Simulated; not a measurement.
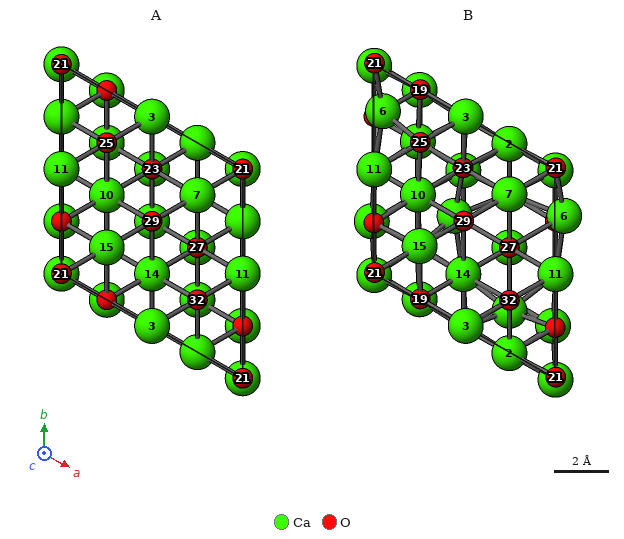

Two geometries of a defect cell of composition Ca$_{17}$O$_{16}$, drawn at one scale. One is the start of a relaxation, the other its converged end. The picture is a ball-and-stick view of the cell of the calculation (origin shifted), seen along the c axis.

All numbers below come from DFT PBE, scalar-relativistic, plane waves, PAW. Set-up: plane-wave cutoff 420 eV; k-point mesh 2 × 2 × 2; occupations gaussian; smearing width 0.01 eV; mesh shifted by (0.5, 0.5, 0.5); no spin polarisation; atoms relaxed in a fixed cell; force threshold 0.025 eV/Å; at most 45 steps.

### Which geometry has the lower energy?

Structure B is the relaxed one. Case: Ca interstitial, charge +0, atoms relaxed at the host's cell. The largest moves, 0.44 Å, are those of Ca atoms. Largest moves by element: Ca 0.44 Å, O 0.07 Å. The lattice vectors keep their values. Among the contacts that change: Ca–Ca 3.416 → 4.130 Å, Ca–Ca 2.092 → 2.529 Å, Ca–O 2.415 → 2.720 Å, Ca–Ca 3.416 → 3.131 Å. Bond angles that change, for instance: O–Ca–O 180.0° → 165.4°, O–Ca–O 90.0° → 100.8°, O–Ca–O 90.0° → 80.5°. The energy falls by 5.066 eV per cell of the calculation in 5 geometry steps. Largest force component: 4 eV/Å at the start, 0.004 eV/Å at the end.

Limits of the set-up: the k-point mesh may be coarse for a cell with partly filled bands; the periodic images lie only 8.4 Å apart, so the values are limited by the cell's size.

Run time: the PBE relaxation behind this (33 atoms in its input) took 27 s of wall time on 4 threads of Intel Xeon Platinum 8488C (Sapphire Rapids), with a peak memory of 1.1 GiB. Command: `dft run input.yaml --threads 4 --pin off --max-ram 6144MiB --backend cpu --events-out ev --progress --plain --runs-dir out`. The machine was shared with other jobs. The program was a development build.
